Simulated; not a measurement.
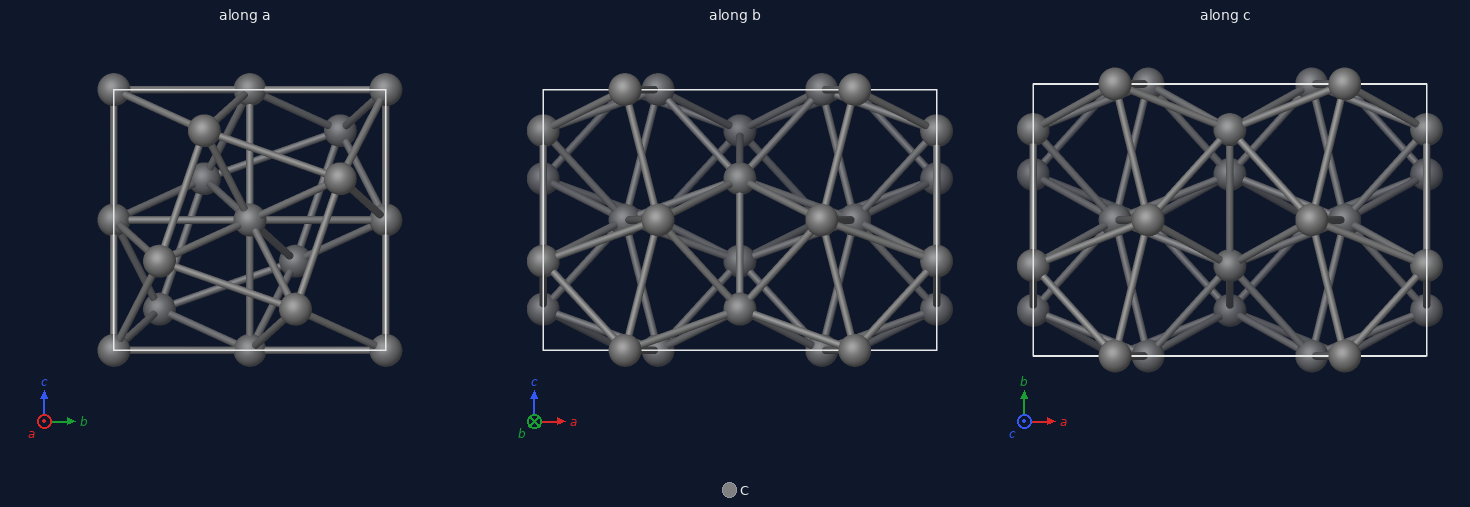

The crystal in a ball-and-stick representation, seen along the a axis, along the b axis and along the c axis. One conventional unit cell is framed, with atoms on its boundary repeated.

Cell parameters: a = 6.728 Å, b = 4.652 Å, c = 4.460 Å, α = 90.00°, β = 90.00°, γ = 90.00°.

Treated as bonds: C–C up to 2.47 Å (cut-off distances).

The composition is C.

Q: Which Bravais lattice does it have?

A: Base-centred orthorhombic.

Q: What is the Hermann-Mauguin symbol of the space group?

A: Cmce (No. 64), with C on 8d and C on 8f.

Starting structure: a structure listed in the Materials Project, with elements exchanged, so it need not be a known form of the compound. The cell was then strained or its atoms displaced on purpose. The program was used for an electronic-structure calculation on it.

At this level of theory the cell isn't at rest (stretched, at -29 GPa and force components up to 1.4 eV/Å), so its distances can differ from those at equilibrium, the more so the softer the solid.

Cost: the r2SCAN single point behind this (8 atoms in its input) took 48 s of wall time on one thread of Intel Xeon at 2.7 GHz, with a peak memory of 0.65 GiB. The host was shared with other jobs. The program was a development build.
